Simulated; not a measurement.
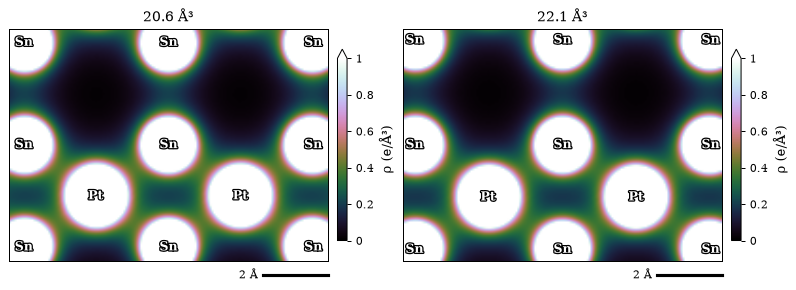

Sn₂Pt. The valence electron density of cells scaled evenly to different volumes (given per atom above each panel), on the (11̄0) plane of each (indices in the axes of the cell below), at one length scale and on one colour scale.

All numbers below come from DFT r2SCAN, scalar-relativistic, plane waves, PAW.

In a PAW calculation such maps are meaningful between the atoms, not at the nuclei.

The largest cell:

```cif
data_structure
_symmetry_space_group_name_H-M 'P 1'
_symmetry_Int_Tables_number 1
_cell_length_a 4.5432
_cell_length_b 4.5432
_cell_length_c 4.5432
_cell_angle_alpha 60.000
_cell_angle_beta 60.000
_cell_angle_gamma 60.000
_cell_volume 66.31
loop_
_atom_site_label
_atom_site_type_symbol
_atom_site_fract_x
_atom_site_fract_y
_atom_site_fract_z
_atom_site_occupancy
Sn1 Sn 0.25000 0.25000 0.25000 1
Sn2 Sn 0.75000 0.75000 0.75000 1
Pt1 Pt 0.00000 0.00000 0.00000 1
```

| volume (Å³/atom) | Sn–Pt contact in the plane (Å) | ρ at its midpoint (e/Å³) | pressure (GPa) | 
| --- | --- | --- | --- |
| 20.64 | 2.719 | 0.412 | 12.7 | 
| 21.32 | 2.749 | ? | ? | 
| 22.10 | 2.782 | 0.372 | 2.9 | 

> What values belong in the row with question marks?

Over the known rows ln ρ falls by 1.62 per Å of Sn–Pt distance (the line through the two), which gives 0.392 e/Å³ at 2.749 Å; the calculation gives 0.393 e/Å³. For the pressure, a straight line in volume between the neighbouring rows gives 8.1 GPa; the calculation gives 7.6, lower because pressure rises ever faster on compression.

Run times: 3 timed runs behind this (r2SCAN single point; inputs of 3 atoms) needed 20 to 21 s of wall time each, on one thread of virtual AMD Turin (Zen 5). Launch command: `dft run input.yaml --threads 1 --pin off --max-ram 2560MiB --backend cpu --events-out ev --progress --plain --runs-dir out`. The hosts were shared, and the program was a development build.
